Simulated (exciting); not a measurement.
# A series of single points on NbRu

System: NbRu (C2/m, 2 atoms in the cell).
Method: Kohn-Sham DFT of a periodic cell, PBEsol, all-electron LAPW+lo, shipped species files, no spin polarisation (exciting sodium).

The 7 runs differ only in the geometry, by an even scaling of the cell at fixed fractional positions. The structure derives from a Materials Project entry.

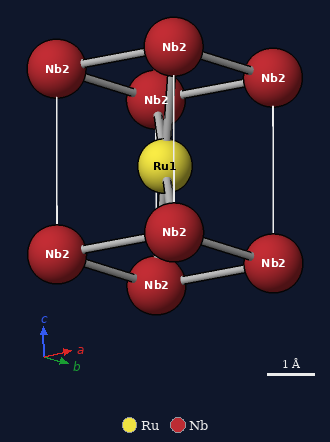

Figure 1. The structure of run 4 (ball-and-stick view of the cell of the calculation, seen at an oblique angle; atoms are numbered from 1 in the order of the input).

### Input of run 4
```
<input>
  <title>NbRu</title>
  <structure speciespath="./" tshift="false">
    <crystal scale="1">
      <basevect>4.401046008814 -3.093717881778 0.000000000000</basevect>
      <basevect>4.401046008814 3.093717881778 0.000000000000</basevect>
      <basevect>-0.027375648084 0.000000000000 8.006934034763</basevect>
    </crystal>
    <species speciesfile="Ru.xml" rmt="2.3">
      <atom coord="0.500000000000 0.500000000000 0.500000000000"/>
    </species>
    <species speciesfile="Nb.xml" rmt="2.3">
      <atom coord="0.000000000000 0.000000000000 0.000000000000"/>
    </species>
  </structure>
  <groundstate do="fromscratch" ngridk="10 10 6" rgkmax="9" gmaxvr="14" lmaxapw="10" lmaxmat="10" lmaxvr="8" xctype="GGA_PBE_SOL" stype="Fermi Dirac" swidth="0.00183747" nempty="18" ValenceRelativity="iora*" epsengy="1e-05" epspot="1e-05" maxscl="60" tforce="true" outputlevel="normal"/>
  <properties>
    <chargedensityplot>
      <plot3d>
        <box grid="15 15 22">
          <origin coord="0 0 0"/>
          <point coord="1 0 0"/>
          <point coord="0 1 0"/>
          <point coord="0 0 1"/>
        </box>
      </plot3d>
    </chargedensityplot>
    <elfplot>
      <plot3d>
        <box grid="15 15 22">
          <origin coord="0 0 0"/>
          <point coord="1 0 0"/>
          <point coord="0 1 0"/>
          <point coord="0 0 1"/>
        </box>
      </plot3d>
    </elfplot>
    <exccplot>
      <plot3d>
        <box grid="15 15 22">
          <origin coord="0 0 0"/>
          <point coord="1 0 0"/>
          <point coord="0 1 0"/>
          <point coord="0 0 1"/>
        </box>
      </plot3d>
    </exccplot>
  </properties>
</input>
```

Command:
```bash
OMP_NUM_THREADS=1 exciting_smp
```

Lattice vectors (Å) and fractional positions of run 4:
```
   2.328933   -1.637125    0.000000
   2.328933    1.637125    0.000000
  -0.014487    0.000000    4.237087
Ru  0.500000  0.500000  0.500000
Nb  0.000000  0.000000  0.000000
```

Run 2 has the same physical settings and fractional positions; its lattice vectors (Å) are:
```
   2.297457   -1.614999    0.000000
   2.297457    1.614999    0.000000
  -0.014291    0.000000    4.179822
```

### Results, with one run withheld

```csv
run,volume per atom (Å³),"free energy per atom, from the lowest run given (meV)"
1,15.186,0.00
2,15.509,?
3,15.832,4.19
4,16.155,18.45
5,16.478,42.47
6,16.801,73.86
7,17.124,112.05
```

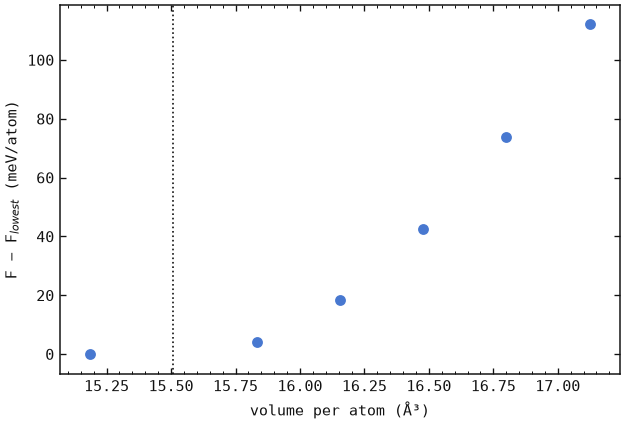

Figure 2. Free energy per atom of the runs given; the dotted line marks run 2.

Estimate the energy of run 2 from the others.

A cubic polynomial in V^(−2/3) (the Birch–Murnaghan form), fitted to the 6 runs given, misses them by at most 0.54 meV per atom. With x = V^(−2/3) − 0.15592 Å⁻², it reads F = 24.518 − 10432 x + 1.0342e+06 x² − 7.5282e+06 x³ (meV per atom). At run 2 it gives −2.63 meV per atom, and the run itself gives −3.88. The fit has its minimum at 15.440 Å³ per atom, where V d²F/dV² gives 219 GPa. Cell shape and fractional positions are held, so this is the stiffness under even scaling; the relaxed bulk modulus wasn't computed.

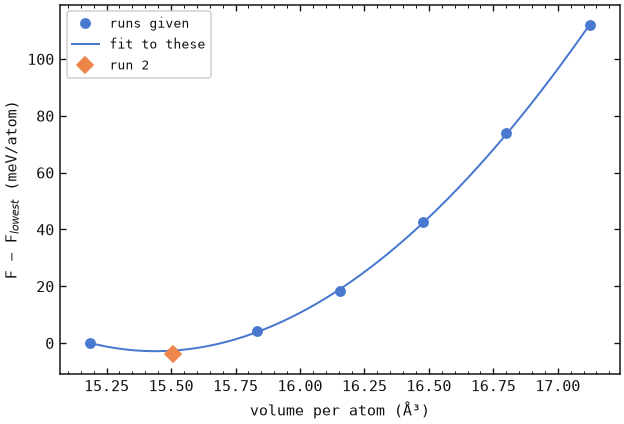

Figure 3. The fit and the withheld run.

### Some lines of the output (run 2)
```
[...]
 Absolute change in total energy   (target) :  0.282713E-04  ( 0.100000E-04)
 Total energy                               :     -8347.96327324
 Fermi energy                               :         0.49103451
 DOS at Fermi energy (states/Ha/cell)       :        56.75297822
 Absolute change in total energy   (target) :  0.410713E-04  ( 0.100000E-04)
 Total energy                               :     -8347.96327294
 Fermi energy                               :         0.49103452
 DOS at Fermi energy (states/Ha/cell)       :        56.75297289
 Absolute change in total energy   (target) :  0.298105E-06  ( 0.100000E-04)
 Total energy                               :     -8347.96327290
 DOS at Fermi energy (states/Ha/cell)       :        56.75297197
 Absolute change in total energy   (target) :  0.437103E-07  ( 0.100000E-04)
 Total energy                               :     -8347.96327281
 DOS at Fermi energy (states/Ha/cell)       :        56.75297189
```

Wall times with 2 atoms in the input: PBEsol equation of state (6 runs), 3.4 to 6.5 min each; PBEsol single point, 6.2 min. They ran on one thread of Arm Neoverse V1. Each time covers all that its run computed. The hosts were shared, so the times are rough.
